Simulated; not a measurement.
System: SrCd, space group Pm-3m (No. 221).

The given structure:
```
CELL_PARAMETERS angstrom
4.00300 0.00000 0.00000
0.00000 4.00300 0.00000
0.00000 0.00000 4.00300
ATOMIC_POSITIONS crystal
Sr 0.50000 0.50000 0.50000
Cd 0.00000 0.00000 0.00000
```

Input of one of the runs behind the figure:
```
crystal:
  lattice:
    - [4.003, 0.0, 0.0]
    - [0.0, 4.003, 0.0]
    - [0.0, 0.0, 4.003]
  atoms:
    - { symbol: Sr, position: [0.5, 0.5, 0.5] }
    - { symbol: Cd, position: [0.0, 0.0, 0.0] }
kpoints:
  mp_grid: { grid: [10, 10, 10] }
  band_path:
    path:
      - [0.0, 0.0, 0.0]
      - [0.0, 0.5, 0.0]
      - [0.5, 0.5, 0.0]
      - [0.0, 0.0, 0.0]
      - [0.5, 0.5, 0.5]
      - [0.0, 0.5, 0.0]
      - [0.5, 0.5, 0.5]
      - [0.5, 0.5, 0.0]
    npoints: 14
scf:
  occupations: { method: fermi_dirac, width: 0.08 }
hamiltonian:
  xc: lda
  pseudopotentials: { kind: all_electron, lapw: { basis_error: 0.0005 } }
output:
  forces: true
  stress: true
  eigenvalues: true
  fatbands: true
  populations: true
  dos: { projected: true, de: 0.2, e_range: [-14, 8] }
```

Command:
```bash
dft run input.yaml --threads 1 --pin off --max-ram 3072MiB --backend cpu --events-out ev --progress --plain --runs-dir out
```

Method: periodic Kohn-Sham DFT of a crystal at fixed atoms, scaled to the stated factor times the given cell; pressure positive in compression, energy less spherical unpolarised free atoms. Level: LDA.

method all-electron LAPW; relativity scalar; k mesh 10×10×10; occupations Fermi–Dirac; smearing width 0.08 eV; basis error target 0.5 (meV/atom); nucleus Gaussian.

V(given) is 32.07 Å³/atom.

Describe the result: the energy less free atoms and pressure against V/V(given). The V/V(given) takes the values 0.94, 0.98, 1.00, 1.01, 1.04.

The energy less free atoms rises from −2.0565 eV/atom at V/V(given) 0.94 to −2.0212 eV/atom at 1.04. The pressure falls from −0.406 GPa at V/V(given) 0.94 to −2.877 GPa at 1.04.

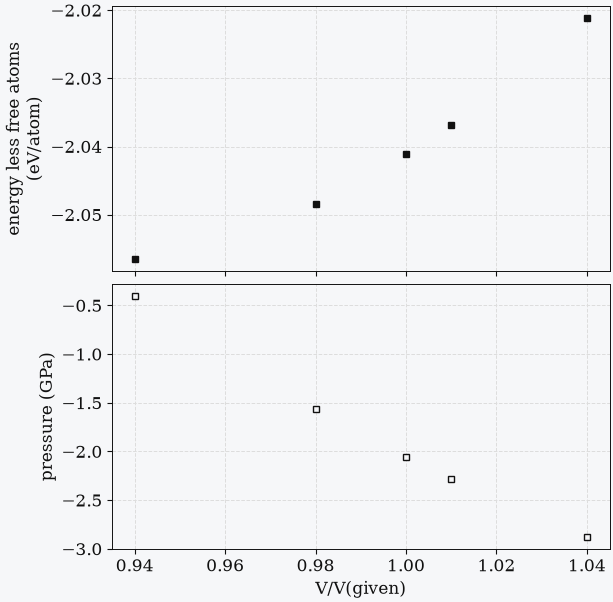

Caveats: the volumes run don't bracket the minimum of the energy, so any equilibrium value is extrapolated.

Timing: 5 timed runs behind this (inputs of 2 atoms) needed 27 to 46 s of wall time each (median 27 s), on one thread of Arm Neoverse N1. The hosts were shared with other jobs. The program was a development build.
